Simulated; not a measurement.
```cif
data_structure
_symmetry_space_group_name_H-M 'P 1'
_symmetry_Int_Tables_number 1
_cell_length_a 4.3260
_cell_length_b 4.3260
_cell_length_c 5.7615
_cell_angle_alpha 90.000
_cell_angle_beta 90.000
_cell_angle_gamma 90.000
_cell_volume 107.82
loop_
_atom_site_label
_atom_site_type_symbol
_atom_site_fract_x
_atom_site_fract_y
_atom_site_fract_z
_atom_site_occupancy
Pb1 Pb 0.00000 0.00000 0.00000 1
Pb2 Pb 0.50000 0.50000 0.50000 1
F1 F 0.00000 0.50000 0.25000 1
F2 F 0.50000 0.00000 0.75000 1
F3 F 0.50000 0.00000 0.25000 1
F4 F 0.00000 0.50000 0.75000 1
```

Space group I4/mmm; changed on purpose from its base cell (strain +0.030 along x and y, -0.030 along z, atoms carried along).

All numbers below come from an electronic-structure code, DFT PBE, scalar-relativistic, plane waves, PAW.

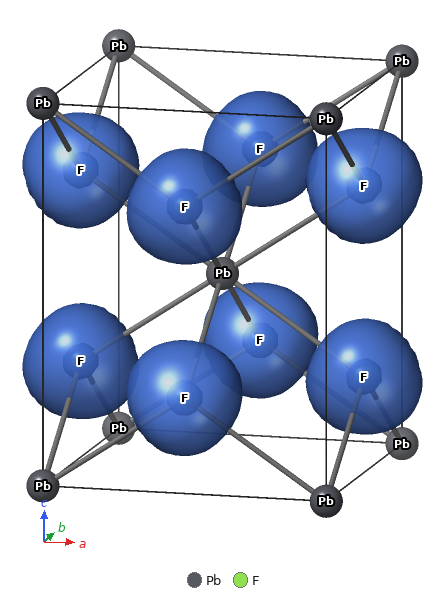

PbF2. Isosurface of the ELF at 0.65 (blue), seen slightly off an axis. Core shells and regions of very low density are left out. Sticks mark near contacts.

Question: Describe the localisation domains.

Answer: The surface consists of four regions wrapped around F (the valence shell of each), counted in one cell of 6 atoms. Any copies at cell faces, edges or corners count once.

Values along some short contacts:
Pb–F (2.60 Å): the ELF is about 0.10 at the midpoint: no localised pair shows between them.

Cost: the PBE single point behind this (3 atoms in its input) took 3.2 s of wall time on one thread of Arm Neoverse V2, with a peak memory of 0.34 GiB. The command was `dft run input.yaml --threads 1 --pin off --max-ram 2560MiB --backend cpu --events-out ev --progress --plain --runs-dir out`. The host was shared, so the time is rough. The program was a development build.
